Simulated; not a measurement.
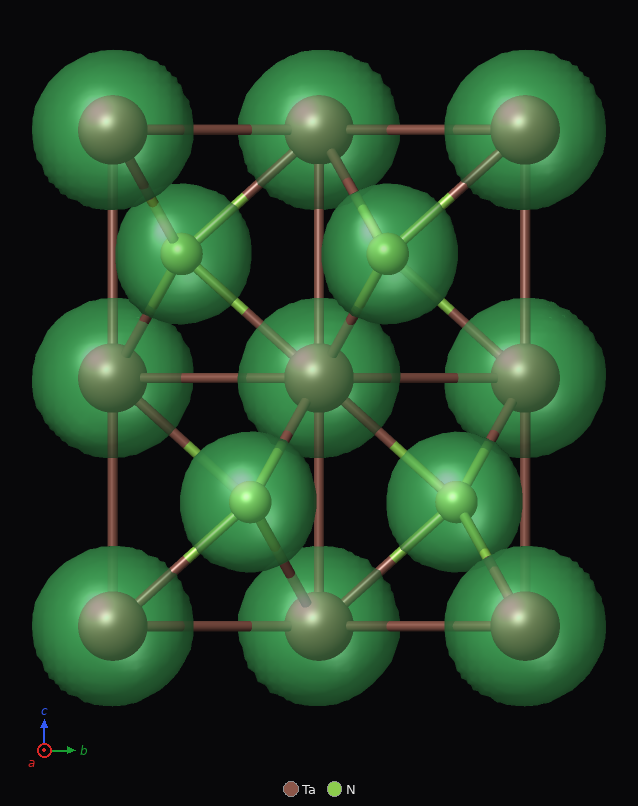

The picture shows: TaN. Isosurface of the valence electron density at 0.8 e/Å³ (green), seen along the a axis. Sticks mark near contacts.

Space group C222₁; a point of a scan over the structure, not its minimum; changed on purpose from its base cell (mode 4 frozen in at -0.095 Å, equal normal strain along x and y -0.0267); not relaxed (largest force 1.5 eV/Å); computed pressure about 22 GPa in this cell; PAW files of the earlier set (soft_1).

All numbers below come from DFT PBEsol, scalar-relativistic, plane waves, PAW.

In a PAW calculation such maps are meaningful between the atoms, not at the nuclei.

### What does this surface tell about the bonding?

At this value the density breaks into separate islands; it holds about 70 % of the electrons treated as valence (semicore included). It bridges none of the near contacts. It is pinched off along the sampled Ta–N (2.13 Å), Ta–Ta (2.81 Å), Ta–N (2.19 Å) and Ta–N (2.25 Å) contacts. On the grid the lowest density along these lines, outside the cores, is 0.65 e/Å³ (Ta–N, 2.13 Å), 0.33 e/Å³ (Ta–Ta, 2.81 Å), 0.57 e/Å³ (Ta–N, 2.19 Å) and 0.5 e/Å³ (Ta–N, 2.25 Å).

### Does the calculation give a band gap?

It has no gap at the Fermi level in this calculation; for some compounds with open d or f shells that is a failure of the functional, or of the magnetic order tried, and not a property.

Timing: the PBEsol single point behind this (4 atoms in its input) took 42 s of wall time on 2 threads of Arm Neoverse N1, with a peak memory of 0.6 GiB. Command: `dft run input.yaml --threads 2 --pin off --max-ram 4096MiB --backend cpu --events-out ev --progress --plain --runs-dir out`. The host was shared, so the time is rough. The program was a development build.
